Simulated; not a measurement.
**Geometry relaxation, with input and output: GaP**

System: GaP (4 atoms in the cell).
Method: DFT PBE, scalar-relativistic, plane waves, PAW, no spin polarisation.

The structure derives from a Materials Project entry. It belongs to a series of runs on one base structure; here: the second end member. Figures and captions count atoms from 1; the log counts them from 0 in places.

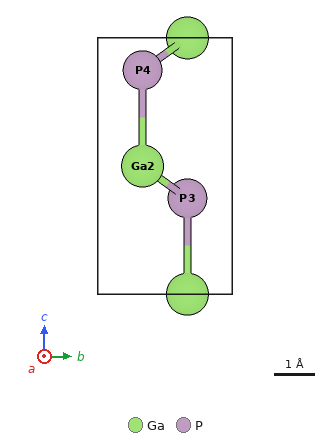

The input geometry (ball-and-stick view of the cell of the calculation, along the a axis; atoms are numbered from 1 in the order of the input).

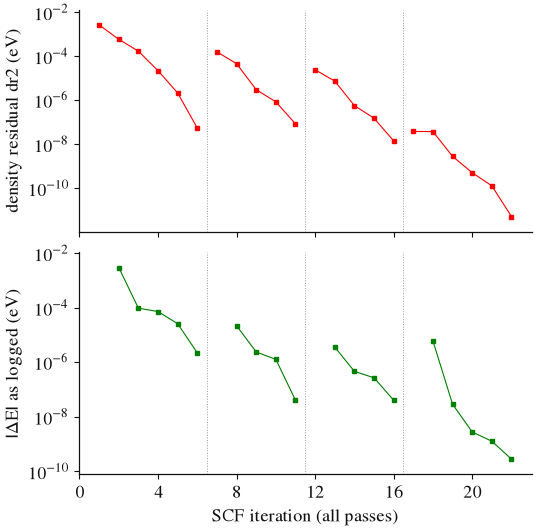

Convergence of the self-consistent field: density residual dr2 and size of the energy change against the SCF iteration. The dotted lines part the SCF passes of the relaxation: geometry steps, rejected trials and re-solves on a re-selected basis. The passes take 6, 5, 5 and 6 iterations.

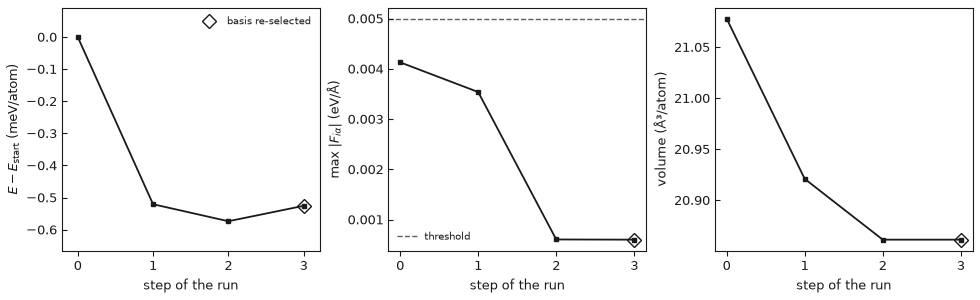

Progress of the relaxation, step by step (the first geometry is step 0 here and step 1 in the log). The atoms keep their places relative to the cell (all moves are under 0.005 Å). After 2 geometry steps the energy has fallen by 0.6 meV per atom. The largest force component goes from 0.0041 to 0.0006 eV/Å. The pressure goes from −0.77 to 0.00 GPa. A last SCF at the same geometry on a re-selected plane-wave basis shifts the energy by +0.0 meV per atom.

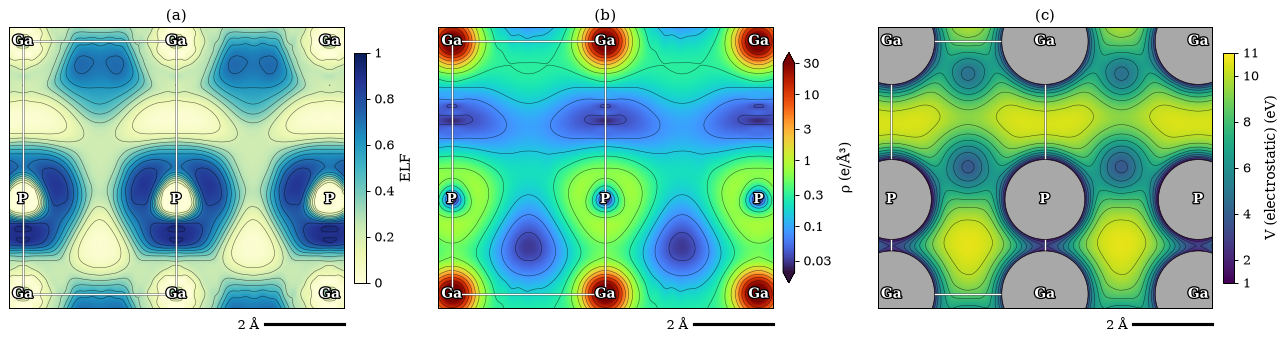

(a) ELF; (b) valence electron density; (c) electrostatic potential energy of an electron on the (100) plane of the conventional cell. Grey discs, where drawn, cover atomic cores. Ga–P (2.39 Å): ρ at the midpoint is about 0.5 e/Å³; the ELF is about 0.75 at the midpoint. Away from the nuclei the density in this plane falls to 0.02 e/Å³ at its lowest. Outside the cores the potential energy rises away from the atoms and is highest about 2.2 Å from the nearest atoms; outside the discs it spans about 10 eV, and its zero is arbitrary. The plotted fields are those of the smooth pseudo-waves, so they aren't physical inside the PAW spheres.

The input that produced these results follows, with the program's output.

Input:
```yaml
crystal:
  lattice:
    - [3.8946590153, 0.0, 0.0]
    - [-1.9473295077, 3.3728736463, 0.0]
    - [0.0, 0.0, 6.4182957927]
  atoms:
    - { symbol: Ga, position: [0.3333333333, 0.6666666667, 0.9999088534] }
    - { symbol: Ga, position: [0.6666666667, 0.3333333333, 0.4999088534] }
    - { symbol: P, position: [0.3333333333, 0.6666666667, 0.3740911466] }
    - { symbol: P, position: [0.6666666667, 0.3333333333, 0.8740911466] }
basis:
  ecutwfc: 420
kpoints:
  mp_grid: { grid: [12, 12, 4] }
hamiltonian:
  xc: pbe
scf:
  occupations: { method: gaussian, width: 0.02 }
output:
  forces: true
  stress: true
  eigenvalues: true
  write_density: true
  write_potential: true
  elf: true
  volumetric_format: npy
relax:
  adjacent_minimum: "off"
  f_tol: 0.005
  max_steps: 80
  cell: { stress_tol: 0.05 }
```

Launched with:
```bash
dft run input.yaml --threads 2 --pin off --max-ram 5120MiB --backend cpu --events-out ev --progress --plain --runs-dir out
```

What the program printed:
```
Engine: dft, aarch64-unknown-linux-gnu
Pseudopotentials: kind: paw
Pseudopotential: Ga, paw, valence charge 13, recommended cutoff 420 eV (normal), Ga.paw
Pseudopotential: P, paw, valence charge 5, recommended cutoff 420 eV (normal), P.paw
Functional definition: PBE
  parameter kappa = 0.804
  parameter beta = 0.06672455060314922
  exchange = pbe_x(kappa = kappa, mu = beta*pi^2/3)
  correlation = pbe_c(beta = beta)
Crystal: 4 atoms, lattice volume = 84.312 Å³
Basis set: ecut = 420 eV, 1677 PW (Γ), exchange–correlation on 54×54×90 points (8 copies of the dense FFT grid, shifted against one another)
Bands: 22, of which v1, the nominal top of the filled ones, is band 18 counted from 1 (17 counted from 0)
Symmetry: 12 space group operations
Space group: P63mc (ITA 186), of the structure as read, at distance tolerance 4.4e-5 Å
k-points: 57 of 576 (time reversal used)
Non-local potential: Ga, projectors of the file, l = 0: 2, l = 1: 2, l = 2: 3, l = 3: 1
Non-local potential: P, projectors of the file, l = 0: 2, l = 1: 2, l = 2: 2
PAW form: soft (Blöchl's): semilocal exchange-correlation on the pseudo side does not see the compensation charge
PAW one-centre angular grid: Ga, 590 points (default); XC on 64 Gauss nodes
PAW one-centre angular grid: P, 110 points (default); XC on 64 Gauss nodes
Initial density: superposition of atomic densities (neutral atoms: chi_scale 0, normalization atom), corrected by the library's trained network
Initial wavefunctions: pseudopotential atomic-orbital guess
Functional: x = pbe(κ = 0.804, μ = 0.2195149727645171), c = pbe(β = 0.06672455060314922)
SCF iter   1: F=—  HF=-9079.083325 eV  |F-HF|=—  |Δ(HF+E_count)|=         —  Δρ=1.42e-3  dr2=2.61e-3  ethr=1.77e-3  ⟨swp⟩=6.5  Hψ=6405  notcnv=0
preconditioner: auto → Resta (q_TF=auto, 2.368 Å⁻¹)  ε∞=4.1  [insulator: Δε(μ)=1.252 eV  Ē_g=13.772 eV  σ=0.020 eV  W_gap=1.00  n_scr=22 (ndim 8)  ℏωp=24.3 eV  f_vac=0.027  D(μ)=0.00/eV (n_scr^D=0)  ε∞_Penn≈4.1]
SCF iter   2: F=—  HF=-9079.080376 eV  |F-HF|=—  |Δ(HF+E_count)|=   2.95e-3  Δρ=8.83e-4  dr2=5.79e-4  ethr=7.26e-6  ⟨swp⟩=2.6  Hψ=3034  notcnv=0
SCF iter   3: F=—  HF=-9079.080281 eV  |F-HF|=—  |Δ(HF+E_count)|=   9.50e-5  Δρ=3.55e-4  dr2=1.67e-4  ethr=1.61e-6  ⟨swp⟩=2.0  Hψ=1863  notcnv=0
SCF iter   4: F=—  HF=-9079.080353 eV  |F-HF|=—  |Δ(HF+E_count)|=   7.14e-5  Δρ=1.51e-4  dr2=2.17e-5  ethr=4.64e-7  ⟨swp⟩=2.0  Hψ=1698  notcnv=0
SCF iter   5: F=—  HF=-9079.080378 eV  |F-HF|=—  |Δ(HF+E_count)|=   2.55e-5  Δρ=4.14e-5  dr2=2.09e-6  ethr=6.04e-8  ⟨swp⟩=2.0  Hψ=2281  notcnv=0
SCF iter   6: F=-9079.080381 eV  HF=-9079.080380 eV  |F-HF|=9.64e-8  |Δ(HF+E_count)|=   2.18e-6  Δρ=8.94e-6  dr2=5.33e-8  ethr=2.78e-10  ⟨swp⟩=11.3  Hψ=11442  notcnv=0
SCF 1 converged in 6 iterations: F = -9079.080381 eV  dr2 = 5.33e-8
  greatest PAW one-centre occupation: 0.994 electrons in one spin orbital (limit 2), on the Ga atom at site 1 (counted from 0), in its partial waves of l = 2
relax step   1: F+E_penalty+E_count = -9079.08038050 eV  Δ(F+E_penalty+E_count) = +0.000e0 eV  max|allowed force component| = 4.129e-3 eV/Å  Δτ_max = 0.0000 Å  P = -0.768 GPa  Ω = 84.312 Å³  (6 SCF iters, dr2 threshold 1.00e-7 eV, accepted)
Crystal: 4 atoms, lattice volume = 83.684 Å³
Basis set: ecut = 420 eV, 1665 PW (Γ), exchange–correlation on 54×54×90 points (8 copies of the dense FFT grid, shifted against one another)
Initial density: handed on by an earlier stage of this run
Initial wavefunctions: those handed on with the density
iter 1 solved again at ethr=4.18e-7 eV; its pass at ethr=3.10e-3 eV (dr2=1.50e-4 eV) is discarded
SCF iter   1: F=—  HF=-9079.082486 eV  |F-HF|=—  |Δ(HF+E_count)|=         —  Δρ=3.57e-4  dr2=1.55e-4  ethr=4.18e-7  ⟨swp⟩=2.9  Hψ=7353  notcnv=0
preconditioner: auto → Resta (q_TF=auto, 2.370 Å⁻¹)  ε∞=4.1  [insulator: Δε(μ)=1.280 eV  Ē_g=13.788 eV  σ=0.020 eV  W_gap=1.00  n_scr=22 (ndim 8)  ℏωp=24.4 eV  f_vac=0.023  D(μ)=0.00/eV (n_scr^D=0)  ε∞_Penn≈4.1]
SCF iter   2: F=—  HF=-9079.082464 eV  |F-HF|=—  |Δ(HF+E_count)|=   2.16e-5  Δρ=1.95e-4  dr2=4.52e-5  ethr=4.18e-7  ⟨swp⟩=2.0  Hψ=1578  notcnv=0
SCF iter   3: F=—  HF=-9079.082462 eV  |F-HF|=—  |Δ(HF+E_count)|=   2.35e-6  Δρ=5.32e-5  dr2=2.95e-6  ethr=1.26e-7  ⟨swp⟩=2.8  Hψ=2048  notcnv=0
SCF iter   4: F=—  HF=-9079.082463 eV  |F-HF|=—  |Δ(HF+E_count)|=   1.26e-6  Δρ=3.18e-5  dr2=8.33e-7  ethr=8.19e-9  ⟨swp⟩=2.0  Hψ=2279  notcnv=0
SCF iter   5: F=-9079.082464 eV  HF=-9079.082463 eV  |F-HF|=1.71e-7  |Δ(HF+E_count)|=   3.99e-8  Δρ=1.01e-5  dr2=8.22e-8  ethr=1.11e-9  ⟨swp⟩=11.4  Hψ=11488  notcnv=0
SCF 2 converged in 5 iterations: F = -9079.082464 eV  dr2 = 8.22e-8
  Residual-converged pass: ⟨swp⟩=1.1  Hψ=1491  notcnv=0  max |occ|·‖R‖ = 7.1e-9 eV (tolerance 1.0e-8 eV)  dr2=8.22e-8  dr2_onsite=6.69e-9  max |Δocc| = 0.0e0
  greatest PAW one-centre occupation: 0.994 electrons in one spin orbital (limit 2), on the Ga atom at site 0 (counted from 0), in its partial waves of l = 2
relax step   2: F+E_penalty+E_count = -9079.08246353 eV  Δ(F+E_penalty+E_count) = -2.083e-3 eV  max|allowed force component| = 3.538e-3 eV/Å  Δτ_max = 0.0000 Å  P = -0.211 GPa  Ω = 83.684 Å³  energy of the carried Pulay correction = +1.478e-4 eV  (5 SCF iters, dr2 threshold 4.00e-7 eV, accepted)
Crystal: 4 atoms, lattice volume = 83.445 Å³
iter 1 solved again at ethr=6.45e-8 eV; its pass at ethr=3.10e-3 eV (dr2=2.32e-5 eV) is discarded
SCF iter   1: F=—  HF=-9079.082672 eV  |F-HF|=—  |Δ(HF+E_count)|=         —  Δρ=1.40e-4  dr2=2.38e-5  ethr=6.45e-8  ⟨swp⟩=2.9  Hψ=7219  notcnv=0
preconditioner: auto → Resta (q_TF=auto, 2.372 Å⁻¹)  ε∞=4.1  [insulator: Δε(μ)=1.289 eV  Ē_g=13.798 eV  σ=0.020 eV  W_gap=1.00  n_scr=22 (ndim 8)  ℏωp=24.4 eV  f_vac=0.024  D(μ)=0.00/eV (n_scr^D=0)  ε∞_Penn≈4.1]
SCF iter   2: F=—  HF=-9079.082675 eV  |F-HF|=—  |Δ(HF+E_count)|=   3.56e-6  Δρ=7.73e-5  dr2=7.28e-6  ethr=6.45e-8  ⟨swp⟩=2.0  Hψ=1544  notcnv=0
SCF iter   3: F=—  HF=-9079.082676 eV  |F-HF|=—  |Δ(HF+E_count)|=   4.57e-7  Δρ=2.36e-5  dr2=5.59e-7  ethr=2.02e-8  ⟨swp⟩=2.8  Hψ=2225  notcnv=0
SCF iter   4: F=—  HF=-9079.082676 eV  |F-HF|=—  |Δ(HF+E_count)|=   2.66e-7  Δρ=1.30e-5  dr2=1.49e-7  ethr=3.16e-10  ⟨swp⟩=11.2  Hψ=11277  notcnv=0
SCF iter   5: F=-9079.082676 eV  HF=-9079.082676 eV  |F-HF|=3.11e-8  |Δ(HF+E_count)|=   4.01e-8  Δρ=4.18e-6  dr2=1.39e-8  ethr=3.16e-10  ⟨swp⟩=8.7  Hψ=8802  notcnv=0
SCF 3 converged in 5 iterations: F = -9079.082676 eV  dr2 = 1.39e-8
relax step   3: F+E_penalty+E_count = -9079.08267607 eV  Δ(F+E_penalty+E_count) = -2.125e-4 eV  max|allowed force component| = 6.035e-4 eV/Å  Δτ_max = 0.0004 Å  P = +0.004 GPa  Ω = 83.445 Å³  energy of the carried Pulay correction = +2.042e-4 eV  (5 SCF iters, dr2 threshold 1.14e-7 eV, accepted)
Initial wavefunctions: pseudopotential atomic-orbital guess (no wavefunctions were taken with the density)
iter 1 solved again at ethr=5.92e-7 eV; its pass at ethr=3.10e-3 eV (dr2=2.13e-4 eV) is discarded
SCF iter   1: F=—  HF=-9079.082478 eV  |F-HF|=—  |Δ(HF+E_count)|=         —  Δρ=1.12e-5  dr2=3.72e-8  ethr=5.92e-7  ⟨swp⟩=3.7  Hψ=9916  notcnv=0
eigensolver tolerance schedule: the retry pair's looser diagonalisation over-reported the residual by 5726.66 of it (diagonalisation noise at an unbounded share of the residual, at the tolerance the schedule requests for it); recorded, not acted on — ethr = c·dr2/N_el stays at c = 1.0e-1
preconditioner: auto → Resta (q_TF=auto, 2.372 Å⁻¹)  ε∞=4.1  [insulator: Δε(μ)=1.288 eV  Ē_g=13.799 eV  σ=0.020 eV  W_gap=1.00  n_scr=22 (ndim 8)  ℏωp=24.4 eV  f_vac=0.024  D(μ)=0.00/eV (n_scr^D=0)  ε∞_Penn≈4.1]
SCF iter   2: F=—  HF=-9079.082484 eV  |F-HF|=—  |Δ(HF+E_count)|=   5.97e-6  Δρ=9.98e-6  dr2=3.69e-8  ethr=1.03e-10  ⟨swp⟩=3.0  Hψ=2797  notcnv=0
SCF iter   3: F=—  HF=-9079.082484 eV  |F-HF|=—  |Δ(HF+E_count)|=   2.84e-8  Δρ=2.13e-6  dr2=2.74e-9  ethr=1.02e-10  ⟨swp⟩=2.0  Hψ=2196  notcnv=0
SCF iter   4: F=—  HF=-9079.082484 eV  |F-HF|=—  |Δ(HF+E_count)|=   2.73e-9  Δρ=6.20e-7  dr2=4.97e-10  ethr=7.61e-12  ⟨swp⟩=2.0  Hψ=2283  notcnv=0
SCF iter   5: F=—  HF=-9079.082484 eV  |F-HF|=—  |Δ(HF+E_count)|=   1.25e-9  Δρ=2.98e-7  dr2=1.25e-10  ethr=1.38e-12  ⟨swp⟩=2.0  Hψ=2185  notcnv=0
SCF iter   6: F=-9079.082484 eV  HF=-9079.082484 eV  |F-HF|=9.09e-12  |Δ(HF+E_count)|=  2.76e-10  Δρ=6.41e-8  dr2=5.04e-12  ethr=1.00e-12  ⟨swp⟩=7.6  Hψ=6799  notcnv=0
SCF 4 converged in 6 iterations: F = -9079.082484 eV  dr2 = 5.04e-12
relax step   4: F+E_penalty+E_count = -9079.08248424 eV  Δ(F+E_penalty+E_count) = +1.918e-4 eV  max|allowed force component| = 5.995e-4 eV/Å  Δτ_max = 0.0000 Å  P = +0.003 GPa  Ω = 83.445 Å³  stress off target by 1.14e-2 GPa  SCF on the basis re-selected at this cell (its energy is not comparable with the rows above)  (6 SCF iters)
basis re-selected at this cell: Δ(F+E_penalty+E_count) = +1.918e-4 eV, ΔP = -0.001 GPa vs the last step (what re-selecting the basis moved, of the pressure what is left beyond the Pulay correction that the steps carried, after the strain that the cell walked since its last selection, with what the two solves' SCF thresholds leave and, on support functions, any second-order correction that the steps lacked; it is no measure of the basis error at this ecutwfc). This SCF's stress stands 1.14e-2 GPa from its target on what of the cell is left free (relax.cell.stress_tol is 5.00e-2 GPa) and its largest allowed force component is 6.00e-4 eV/Å (relax.f_tol is 5.00e-3 eV/Å): within both
SCF converged after 6 iterations
Free energy (F): -9079.082484 eV
Harris-Foulkes:  -9079.082484 eV  (|F-HF|=9.09e-12)
Internal energy: -9079.082484 eV  (E = F + TS)
E sigma→0 (E₀):  -9079.082484 eV
Fermi energy:    7.445445 eV
--- Per-component energies (eV) ---
  E_band       = -127.573476
  E_kinetic    = 370.790334
  E_local      = -4446.289048  (includes V_loc(G=0)·N_el)
  E_nonlocal   = 917.739822
  E_hartree    = 2052.955707
  E_xc         = -260.597522
  E_vxc        = -236.794668  (∫ρ·V_xc dr)
  E_paw        = -5117.231326  (= ΣΔE_a)
  E_vpaw       = -838.931046  (= ΣTr[D̂ρ^β])
  E_aug_tail   = -0.000208  (compensation charges beyond the density's cutoff)
  E_ewald      = -2596.450244
  E_smearing   = -0.000000  (= −TS)
  E_closure    = -0.000000  (closes the sum)
  Σ components = -9079.082484   (vs F -9079.082484, Δ=0.00e0)
--- Forces (eV/Å), atoms counted from 1 ---
  atom   1  Ga    -0.00000000     0.00000000    -0.00059955
  atom   2  Ga     0.00000000    -0.00000000    -0.00059955
  atom   3  P      0.00000000     0.00000000     0.00059946
  atom   4  P      0.00000000    -0.00000000     0.00059946
  max |Σ_I F_I| component: 1.84e-7 eV/Å
--- Stress (GPa, compression-positive) ---
        0.010628       0.000000      -0.000000
        0.000000       0.010628       0.000000
       -0.000000       0.000000      -0.011439
  P = ⅓ Tr σ = 0.0033 GPa (0.033 kbar)
--- Band table (eV; the first three rows and the last of 57) ---
  k-point 0: bands = ["-7.8517", "-7.7784", "-7.7745", "-7.7745", "-7.7614", "-7.7614", "-7.6968", "-7.6968", "-7.6785", "-7.6785", "-5.5707", "-3.6141", "0.2325", "5.6089", "5.6089", "6.6335", "6.8014", "6.8014", "8.0892", "8.3980", "10.4679", "10.4679"]
  k-point 1: bands = ["-7.8415", "-7.7898", "-7.7730", "-7.7730", "-7.7638", "-7.7638", "-7.6937", "-7.6937", "-7.6808", "-7.6808", "-5.3782", "-4.0722", "1.0506", "5.0168", "5.7504", "5.7504", "6.5814", "6.5814", "8.2875", "9.3180", "10.6753", "10.6753"]
  k-point 2: bands = ["-7.8162", "-7.8162", "-7.7688", "-7.7688", "-7.7688", "-7.7688", "-7.6869", "-7.6869", "-7.6869", "-7.6869", "-4.8315", "-4.8315", "2.8579", "2.8579", "6.1289", "6.1289", "6.1289", "6.1289", "8.8441", "8.8441", "11.2173", "11.2173"]
  k-point 56: bands = ["-7.8632", "-7.8632", "-7.7430", "-7.7430", "-7.7394", "-7.7394", "-7.6911", "-7.6911", "-7.6894", "-7.6894", "-2.9124", "-2.9124", "0.2515", "0.2515", "3.0030", "3.0030", "5.1290", "5.1290", "9.2453", "9.2453", "11.6364", "11.6364"]
--- Relaxed structure (3 steps of the walk, 3 accepted, 1 SCFs on fresh bases) ---
  F+E_penalty+E_count = -9079.08248424 eV   max|allowed force component| = 5.995e-4 eV/Å   (the final SCF, on the basis selected at the relaxed cell)
  cell:  # Å, volume = 83.4453 Å³
    - [3.8814025465597846, 2.8769279759234202e-11, -1.1918016182486128e-18]
    - [-1.9407012733048072, 3.3613932076200017, 7.798712691645211e-19]
    - [-1.964057772998813e-18, 3.5008036274899854e-19, 6.3957888633880104]
  atoms:
    - { symbol: Ga, position: [0.3333333333333333, 0.6666666666666666, 0.9999720054171445] }
    - { symbol: Ga, position: [0.6666666666666667, 0.3333333333333333, 0.4999720054171445] }
    - { symbol: P, position: [0.3333333333333333, 0.6666666666666666, 0.37402799458285557] }
    - { symbol: P, position: [0.6666666666666667, 0.3333333333333333, 0.8740279945828555] }
```

Trajectory as extended XYZ (Å, eV, eV/Å), 4 frames, from step=1 to step=4:
```
4
Lattice="3.8947 0.0000 0.0000 -1.9473 3.3729 0.0000 0.0000 0.0000 6.4183" Properties=species:S:1:pos:R:3:forces:R:3 step=1 energy=-9079.08038 pressure_GPa=-0.77
Ga    0.0000    2.2486    6.4177    0.0000   0.0000   0.0041
Ga    1.9473    1.1243    3.2086    0.0000   0.0000   0.0041
P     0.0000    2.2486    2.4010    0.0000   0.0000  -0.0041
P     1.9473    1.1243    5.6102    0.0000   0.0000  -0.0041
4
Lattice="3.8855 0.0000 0.0000 -1.9428 3.3649 0.0000 0.0000 0.0000 6.4005" Properties=species:S:1:pos:R:3:forces:R:3 step=2 energy=-9079.08246 pressure_GPa=-0.21
Ga    0.0000    2.2433    6.3999    0.0000   0.0000   0.0035
Ga    1.9428    1.1216    3.1997    0.0000   0.0000   0.0035
P     0.0000    2.2433    2.3944    0.0000   0.0000  -0.0035
P     1.9428    1.1216    5.5946    0.0000   0.0000  -0.0035
4
Lattice="3.8814 0.0000 0.0000 -1.9407 3.3614 0.0000 0.0000 0.0000 6.3958" Properties=species:S:1:pos:R:3:forces:R:3 step=3 energy=-9079.08268 pressure_GPa=0.00
Ga    0.0000    2.2409    6.3956    0.0000   0.0000  -0.0006
Ga    1.9407    1.1205    3.1977    0.0000   0.0000  -0.0006
P     0.0000    2.2409    2.3922    0.0000   0.0000   0.0006
P     1.9407    1.1205    5.5901    0.0000   0.0000   0.0006
4
Lattice="3.8814 0.0000 0.0000 -1.9407 3.3614 0.0000 0.0000 0.0000 6.3958" Properties=species:S:1:pos:R:3:forces:R:3 step=4 energy=-9079.08248 pressure_GPa=0.00
Ga    0.0000    2.2409    6.3956    0.0000   0.0000  -0.0006
Ga    1.9407    1.1205    3.1977    0.0000   0.0000  -0.0006
P     0.0000    2.2409    2.3922    0.0000   0.0000   0.0006
P     1.9407    1.1205    5.5901    0.0000   0.0000   0.0006
```

Key numbers:

```tsv
quantity	value
outcome	converged
space group (tolerance 0.01 Å)	P6₃mc (186)
electrons treated	36
free energy	−9079.0825 eV
Fermi energy	7.445 eV
gap on the k-point mesh	1.29 eV
pressure	0.00 GPa
final volume	83.45 Å³
largest force (length of the vector) at the end	0.001 eV/Å
final cell	a = 3.881 Å, b = 3.881 Å, c = 6.396 Å, α = 90.00°, β = 90.00°, γ = 120.00°
hardware	2 threads of Arm Neoverse V2, 24 GiB of memory available, shared host
wall time	22 s (CPU time 43 s)
peak memory	0.38 GiB
```
